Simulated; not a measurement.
# Calculations on PIr2

Part 1: Relaxation

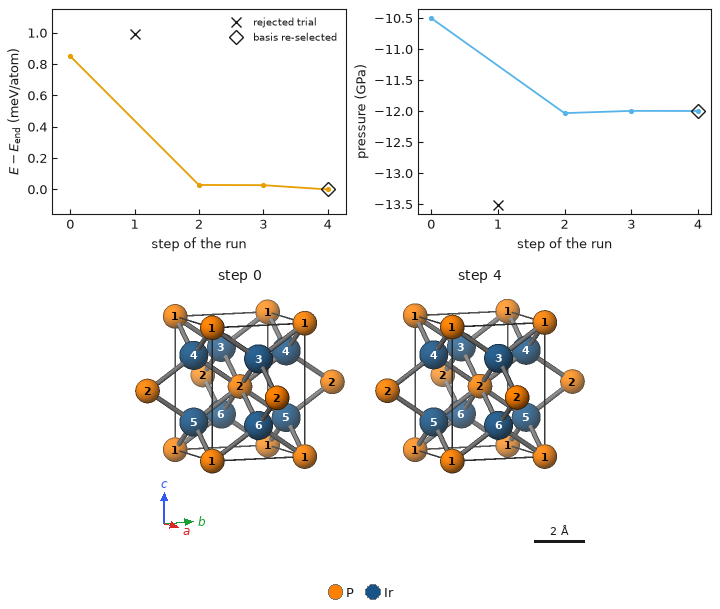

First and last geometry of a relaxation of solid PIr₂ (set up in I4/mmm), with the history of the run. A ball-and-stick model of the cell of the calculation, seen slightly off an axis.

Case: biaxial strain in the a-b plane of +3.0 %; c and atoms relaxed.

Level of theory: DFT PBEsol, scalar-relativistic, plane waves, PAW. Set-up: plane-wave cutoff 420 eV; k-point mesh 10 × 10 × 6; occupations gaussian; smearing width 0.1 eV; no spin polarisation; cell relaxed at fixed a, b, gamma; force threshold 0.008 eV/Å; at most 40 steps.

Question: Read the history and describe the run.

Answer: It converged. The energy falls by 0.9 meV per atom in 2 accepted moves (4 points after the start). All forces vanish by symmetry, so only the cell relaxes. Pressure: −10.50 GPa at the start and −12.00 GPa at the end. The line search rejected the trial step at point 1 of the run, counted from 0. At 1 point the geometry stayed and the basis and grid were re-selected for the new cell (energy shift of less than 0.05 meV per atom at most each time). The atoms keep their places relative to the cell (all moves are under 0.005 Å). The drawn cell changes as follows: a = b unchanged at 4.030 Å, c 5.433 → 5.463 Å (+0.5 %); the volume changes by +0.5 %. Near-neighbour distances that change, for instance: Ir3–Ir6 2.717 → 2.731 Å, P1–Ir3 2.430 → 2.434 Å. The space group stays I4/mmm (No. 139).

Part 2: Relaxation

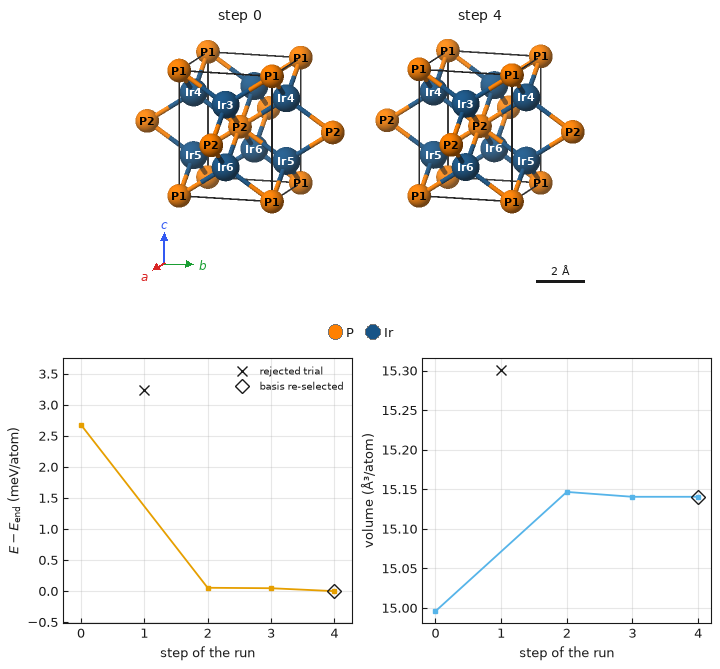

First and last geometry of a relaxation of solid PIr2 (set up in I4/mmm), with the history of the run. The picture is a ball-and-stick view of the cell of the calculation, seen slightly off an axis.

Case: biaxial strain in the a-b plane of +4.5 %; c and atoms relaxed.

The calculation used DFT PBEsol, scalar-relativistic, plane waves, PAW. (plane-wave cutoff 420 eV; k-point mesh 10 × 10 × 6; occupations gaussian; smearing width 0.1 eV; no spin polarisation; cell relaxed at fixed a, b, gamma; force threshold 0.008 eV/Å; at most 40 steps)

### What do the curves and the structures tell?

It converged. Over 2 accepted moves (4 points after the start) the energy falls by 2.7 meV per atom. All forces vanish by symmetry, so only the cell relaxes. The pressure goes from −14.24 to −16.78 GPa. The line search rejected the trial step at point 1 of the run, counted from 0. At 1 point the geometry stayed and the basis and grid were re-selected for the new cell (energy shift of less than 0.05 meV per atom at most each time). No atom moves by more than 0.005 Å relative to the cell. Cell: a = b unchanged at 4.088 Å, c 5.383 → 5.435 Å (+1.0 %). Volume +1.0 %. Some distances before and after: Ir3–Ir6 2.692 → 2.718 Å, P1–Ir3 2.447 → 2.455 Å. The space group stays I4/mmm (No. 139).

Part 3: Series

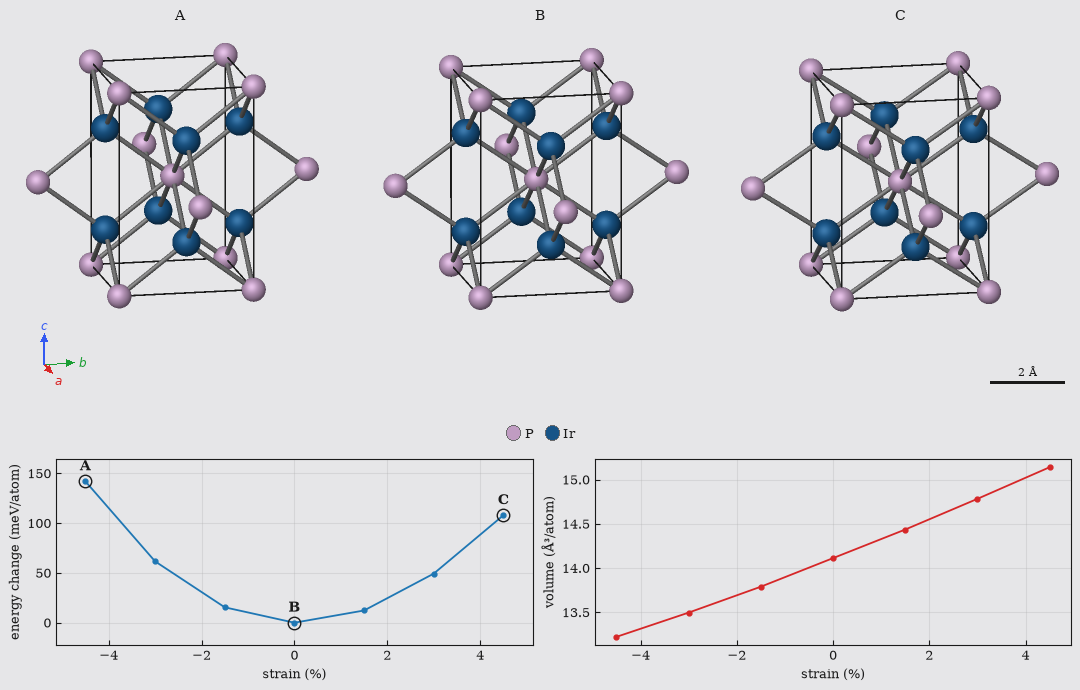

Members of a series of calculations on crystalline PIr₂ (set up in Fm-3m), marked on the first curve. The picture is a ball-and-stick view of the cell of the calculation, seen slightly off an axis.

Computed with DFT PBEsol, scalar-relativistic, plane waves, PAW. Settings: plane-wave cutoff 420 eV; k-point mesh 10 × 10 × 6; occupations gaussian; smearing width 0.1 eV; no spin polarisation.

**Which kind of strain is it, and how does the structure respond?**

Biaxial strain in the a–b plane, c and atoms relaxed. A (strain −4.5 %): energy change 142 meV/atom, volume 13.22 Å³ per atom. B (strain 0.0 %): energy change 0.0 meV/atom, volume 14.11 Å³ per atom. C (strain 4.5 %): energy change 108 meV/atom, volume 15.14 Å³ per atom. The rest compares A with C. Cell: a = b 3.736 → 4.088 Å (+9.4 %), c 5.684 → 5.435 Å (−4.4 %). Volume +14.5 %. Some distances before and after: Ir–P 2.347 → 2.455 Å.

Wall time of the runs with 6 atoms in the input, where recorded: PBEsol single point, 7.6 s on one thread of Intel Xeon 6975P-C (Granite Rapids); PBEsol cell relaxation (6 runs), 1.9 to 3.1 min each on one thread of Arm Neoverse N1. Launch command: `dft run input.yaml --threads 1 --pin off --max-ram 2560MiB --backend cpu --events-out ev --progress --plain --runs-dir out`. This isn't a like-for-like benchmark. The hosts were shared, and the program was a development build.
